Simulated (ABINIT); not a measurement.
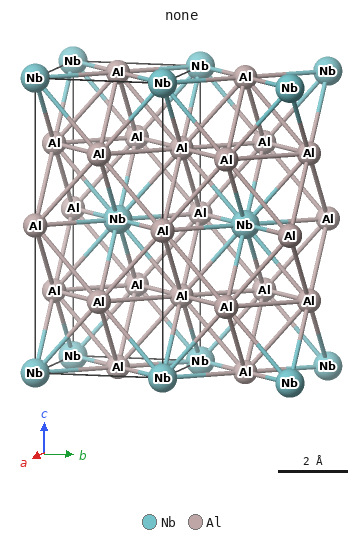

A crystal of NbAl₃ (set up in I4/mmm), relaxed (cell and atoms) with several dispersion corrections. The picture shows the result with none. The picture is a ball-and-stick view of the conventional cell (2 times the calculation's cell), repeated 1 × 2 × 1 with one cell outlined, seen slightly off an axis. Lengths and directions refer to the drawn axes.

Computed with ABINIT 10.8.3: PBE, JTH PAW PBE v2.0. Set-up: plane-wave cutoff 435.4 eV; k-point mesh 6 × 6 × 6; occupations fermi-dirac; smearing width 0.05 eV; optimiser BFGS; force threshold 0.05 eV/Å; no spin polarisation.

| dispersion correction | volume (Å³/atom) | a (Å) | c (Å) |
| --- | --- | --- | --- |
| D4 | ? | ? | ? |
| none | 16.003 | 3.852 | 8.626 |
| D3 | 15.532 | 3.816 | 8.534 |
| D3(BJ) | 15.421 | 3.805 | 8.519 |

**Fill in the missing row.**

With D4 the volume falls between D3 (15.532) and none (16.003). The calculation gives 15.573 Å³/atom (a = 3.818 Å, c = 8.547 Å). In order of volume: D3(BJ) < D3 < D4 < none; the spread is 3.8 %.

Wall-clock times with 4 atoms in the input: PBE+D3(BJ) cell relaxation, 82 s; PBE cell relaxation, 86 s; PBE+D4 cell relaxation, 90 s; PBE+D3 cell relaxation, 97 s. They ran on one thread of Intel Xeon Platinum 8375C (Ice Lake). The times give a sense of scale, and aren't a controlled comparison. The hosts were shared with other jobs, which can slow a run.
